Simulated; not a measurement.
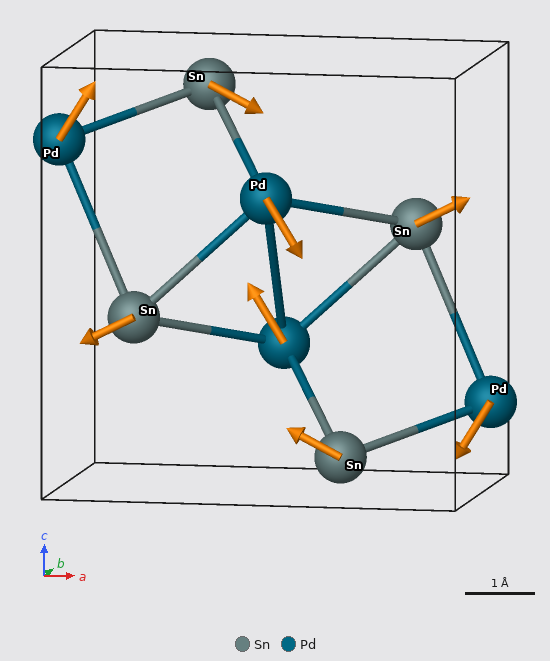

A relaxation of crystalline SnPd (set up in Pnma). The starting structure is drawn; orange arrows show the displacements (the part carried along by the change of the cell is left out), magnified 50 times.

The picture is a ball-and-stick view of the cell of the calculation, seen slightly off an axis.

Case: volume × 0.97, shape and atoms relaxed.

The calculation used DFT PBE, scalar-relativistic, plane waves, PAW. Set-up: plane-wave cutoff 420 eV; k-point mesh 6 × 10 × 6; occupations gaussian; smearing width 0.1 eV; no spin polarisation; cell relaxed at fixed volume; force threshold 0.01 eV/Å; at most 30 steps.

Q: Describe the change and its energy.

A: After 3 accepted moves (4 points after the start) the energy has fallen by 0.6 meV per atom. The largest force component goes from 0.056 to 0.0046 eV/Å. The pressure goes from 3.49 to 3.17 GPa. The SCF was repeated once at an unchanged geometry on a basis and grid sized afresh for the cell, which shifted the energy by less than 0.05 meV per atom at most. The largest moves relative to the cell, 0.021 Å, are those of Pd atoms. Largest moves by element: Pd 0.021 Å, Sn 0.018 Å. The drawn cell changes at constant volume: a 6.156 → 6.176 Å (+0.3 %), b 3.949 → 3.960 Å (+0.3 %), c 6.373 → 6.334 Å (−0.6 %). Some distances before and after: Pd–Pd 3.111 → 3.077 Å, Pd–Sn 2.669 → 2.681 Å, Pd–Sn 2.763 → 2.769 Å. The space group stays Pnma (No. 62). The run took 3.6 min on 2 threads of Arm Neoverse V2, with other jobs on the host, peak memory 1 GiB.
